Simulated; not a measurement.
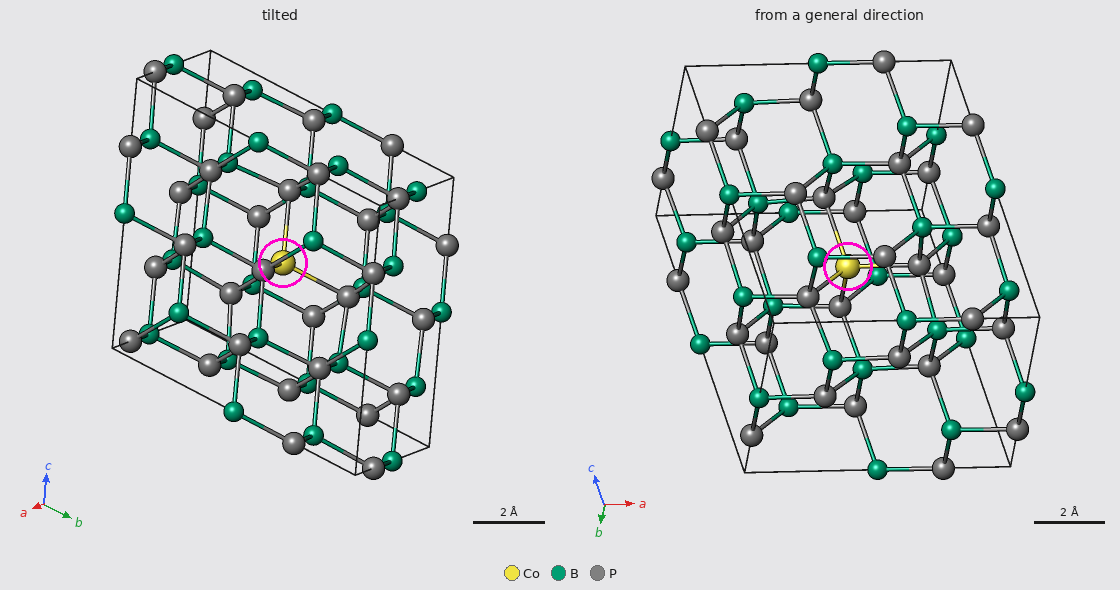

Crystal structure, ball-and-stick style, seen slightly off an axis and from a general direction. The supercell is drawn as a box. The host is BP, in a cell of 32 sites, and the cell is neutral. A ring marks the defect's site.

> Which defect is modelled here, and what are its neighbours?

Cobalt on a boron site (a substitutional impurity). It is bonded to four P in a tetrahedral arrangement at about 2.1 Å.

Level of theory and settings: unnamed code, DFT PBE, scalar-relativistic, plane waves, PAW, a kinetic-energy cutoff of 420 eV, k-mesh 2×2×2, Gaussian smearing of 0.01 eV, collinear spins.

> Is the defect spin-polarised?

Yes, 2.0 μB in the cell.

The atoms were relaxed in the host's cell with DFT PBE, scalar-relativistic, plane waves, PAW.

Run time: a run of the PBE relaxation behind this (32 atoms in its input) needed 24 s (wall time) on 4 threads of Arm Neoverse V1, with a peak memory of 1.1 GiB. The machine was shared, and the program was a development build.
